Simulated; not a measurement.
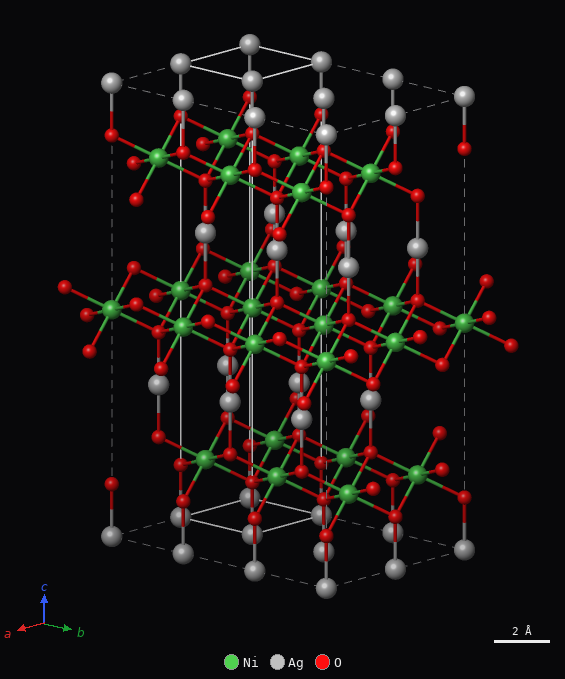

The crystal in a ball-and-stick representation, seen from a general direction. The structure is repeated 2×3×1 times; solid lines mark one conventional unit cell. Some neighbours outside the box are added.

The cell is given by a = 2.976 Å, b = 2.976 Å, c = 18.601 Å, α = 90.00°, β = 90.00°, γ = 120.00°.

Bonding distances used: Ag–O up to 2.71 Å, Ni–O up to 2.47 Å (cut-off distances).

The composition is NiAgO2.

What kind of lattice is this?

Rhombohedral (trigonal R) lattice; the crystal system is trigonal.

Identify the structure type.

Delafossite (3R) type.

What are the neighbours of Ni?

Six O in a distorted octahedral arrangement at about 2.0 Å. Not all metal-metal contacts are counted.

Which atoms are bonded to Ag?

Two O in a linear arrangement at about 2.1 Å. Not all metal-metal contacts are counted.

Is the bonded network molecular, chain-like, layered or three-dimensional?

The bonds build a three-dimensional framework.

Note that this is a structure as deposited in the Crystallography Open Database, scaled to 103.8 % of the listed volume, and that it hasn't been relaxed. It was the input of a calculation with the program.

Time and hardware: the run behind this (8 atoms in its input) took 3.4 min of wall time on one thread (processor not recorded). The program was a development build.
